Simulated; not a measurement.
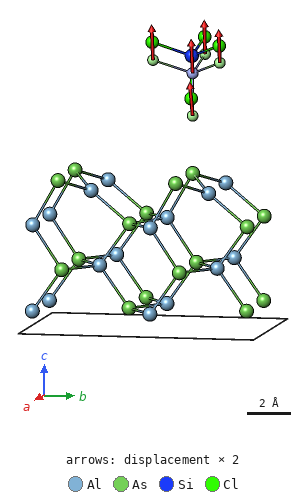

This is a constrained relaxation of a slab of composition Al$_{16}$SiAs$_{16}$Cl$_{4}$ (cut from the F-43m phase). The starting structure is drawn faded, the final one solid; red arrows show the displacements, 2 times their true length.

The picture is a ball-and-stick view of the cell of the calculation, outlined in the plane, without the vacuum (origin shifted), seen slightly off an axis.

Case: 1 SiCl4 a cell, donor, over a top As site. The slab is the (1 1 0) face of AlAs with SiCl4 on it. 16 atoms are held fixed.

Method: DFT PBE+D3(BJ), scalar-relativistic, plane waves, PAW.

The input:
```yaml
crystal:
  lattice:
    - [8.0103882437, 0.0, 0.0]
    - [0.0, 11.3283996941, 0.0]
    - [0.0, 0.0, 26.7144911828]
  atoms:
    - { symbol: Al, position: [0.25, 0.75, 0.2994629373] }
    - { symbol: Al, position: [0.25, 0.25, 0.2994629373] }
    - { symbol: Al, position: [0.75, 0.75, 0.2994629373] }
    - { symbol: Al, position: [0.75, 0.25, 0.2994629373] }
    - { symbol: As, position: [0.5, 0.125, 0.2994629373] }
    - { symbol: As, position: [0.5, 0.625, 0.2994629373] }
    - { symbol: As, position: [0.0, 0.125, 0.2994629373] }
    - { symbol: As, position: [0.0, 0.625, 0.2994629373] }
    - { symbol: Al, position: [0.5, 0.5, 0.3744258871] }
    - { symbol: Al, position: [0.5, 0.0, 0.3744258871] }
    - { symbol: Al, position: [0.0, 0.5, 0.3744258871] }
    - { symbol: Al, position: [0.0, 0.0, 0.3744258871] }
    - { symbol: As, position: [0.75, 0.875, 0.3744258871] }
    - { symbol: As, position: [0.75, 0.375, 0.3744258871] }
    - { symbol: As, position: [0.25, 0.875, 0.3744258871] }
    - { symbol: As, position: [0.25, 0.375, 0.3744258871] }
    - { symbol: Al, position: [0.75, 0.2516784721, 0.4530922855] }
    - { symbol: Al, position: [0.75, 0.7516784721, 0.4530922855] }
    - { symbol: Al, position: [0.25, 0.2516784721, 0.4530922855] }
    - { symbol: Al, position: [0.25, 0.7516784721, 0.4530922855] }
    - { symbol: As, position: [0.0, 0.6274176715, 0.4496873444] }
    - { symbol: As, position: [0.0, 0.1274176715, 0.4496873444] }
    - { symbol: As, position: [0.5, 0.6274176715, 0.4496873444] }
    - { symbol: As, position: [0.5, 0.1274176715, 0.4496873444] }
    - { symbol: Al, position: [0.0, -0.0363288165, 0.5072026053] }
    - { symbol: Al, position: [0.0, 0.4636711835, 0.5072026053] }
    - { symbol: Al, position: [0.5, -0.0363288165, 0.5072026053] }
    - { symbol: Al, position: [0.5, 0.4636711835, 0.5072026053] }
    - { symbol: As, position: [0.25, 0.3592405082, 0.5331163039] }
    - { symbol: As, position: [0.25, 0.8592405082, 0.5331163039] }
    - { symbol: As, position: [0.75, 0.3592405082, 0.5331163039] }
    - { symbol: As, position: [0.75, 0.8592405082, 0.5331163039] }
    - { symbol: Si, position: [0.75, 0.8592405082, 0.7109224229] }
    - { symbol: Cl, position: [0.512514157, 0.8777476935, 0.7362532442] }
    - { symbol: Cl, position: [0.891409544, 0.9954230359, 0.7362532442] }
    - { symbol: Cl, position: [0.75, 0.8592405082, 0.6349337026] }
    - { symbol: Cl, position: [0.8460762991, 0.7045507954, 0.7362532442] }
basis:
  ecutwfc: 420
kpoints:
  mp_grid: { grid: [2, 2, 1] }
hamiltonian:
  xc: pbe
  dispersion: d3bj
scf:
  occupations: { method: gaussian, width: 0.05 }
output:
  forces: true
  eigenvalues: true
relax:
  adjacent_minimum: "off"
  f_tol: 0.04
  max_steps: 100
  constraints: [{ sites: [0, 1, 2, 3, 4, 5, 6, 7, 8, 9, 10, 11, 12, 13, 14, 15] }]
efield:
  axis: 3
  dipole_correction: true
  ramp_width: 0.04
```

Launched with:
```bash
dft run input.yaml --threads 4 --pin off --max-ram 10240MiB --backend cpu --events-out ev --progress --plain --runs-dir out
```

**Describe the change and its energy.**

After 6 geometry steps the energy has fallen by 0.341 eV per cell of the calculation. The largest force component left free by the constraints goes from 1.2 to 0.018 eV/Å. The atom that moves furthest is Cl37 (0.85 Å along the normal (+c)). Largest moves by element: Cl 0.85 Å, Si 0.83 Å, As 0.02 Å, Al 0.01 Å. The cell stays as it was. Near-neighbour distances that change, for instance: As32–Cl36 2.720 → 3.557 Å, Si33–Cl34 2.030 → 2.037 Å.

Limits of the set-up: the periodic images lie only 8.0 Å apart, so the values are limited by the cell's size.

Cost: the PBE+D3(BJ) relaxation behind this (37 atoms in its input) took 6.1 min on 4 threads of Arm Neoverse V2, with a peak memory of 8.2 GiB. The host was shared, so the time is rough. The program was a development build.
